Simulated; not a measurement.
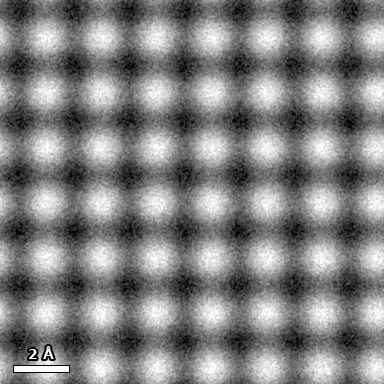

An image along [001] of one of the structures below (computed or model cells, partly hypothetical, each in its standard cell). Simulated incoherent Z contrast: every atom adds Z^1.7 spread by a probe of 1.30 Å full width; channelling and multiple scattering are left out. The probe carries 15 % of its weight in a tail 2.5 times as wide. The display is stretched by a gamma of 0.65; percentages refer to the linear signal. Shot noise was added.

A. Co
Space group Fm-3m (No. 225). a = 3.406 Å, b = 3.406 Å, c = 3.406 Å, α = 90.00°, β = 90.00°, γ = 90.00°
```csv
atom,site,symmetry,x,y,z
Co,4a,m-3m,0.0000,0.0000,0.0000
```

B. Mo
Space group P6/mmm (No. 191). a = 4.684 Å, b = 4.684 Å, c = 2.572 Å, α = 90.00°, β = 90.00°, γ = 120.00°
```
atom  site  symmetry       x       y       z
  Mo    1a     6/mmm  0.0000  0.0000  0.0000
  Mo    2d      -6m2  0.3333  0.6667  0.5000
```

C. Mo
Space group Fm-3m (No. 225). a = 4.017 Å, b = 4.017 Å, c = 4.017 Å, α = 90.00°, β = 90.00°, γ = 90.00°
```csv
atom,site,symmetry,x,y,z
Mo,4a,m-3m,0.0000,0.0000,0.0000
```

D. Mo
Space group Im-3m (No. 229). a = 3.132 Å, b = 3.132 Å, c = 3.132 Å, α = 90.00°, β = 90.00°, γ = 90.00°
| atom | site | symmetry | x | y | z |
| --- | --- | --- | --- | --- | --- |
| Mo | 2a | m-3m | 0.0000 | 0.0000 | 0.0000 |

Which of them gives this image?

Answer. C, Mo. Along [001] the projected cells are A 1.70 × 1.70 Å, 90°; B 2.70 × 2.70 Å, 120°; C 2.01 × 2.01 Å, 90°; D 2.21 × 2.21 Å, 90°. The image repeats as C does.

Structure C: coordinates from a relaxation with the program, DFT, revPBE, plane waves (420 eV) with PAW, scalar-relativistic; the starting structure was generated, so it need not be a known form of this composition.

Cost: 4 timed runs behind this took 0.97 to 19 s of wall time each, on 2 to 4 threads of Arm Neoverse V2 (where recorded). Among them: revPBE relaxation, 2.5 s on 2 threads. Launch command of the longest: `dft run input.yaml --threads 2 --pin off --max-ram 5120MiB --backend cpu --events-out ev --progress --plain --runs-dir out`. Some hosts were shared, and the program was a development build.
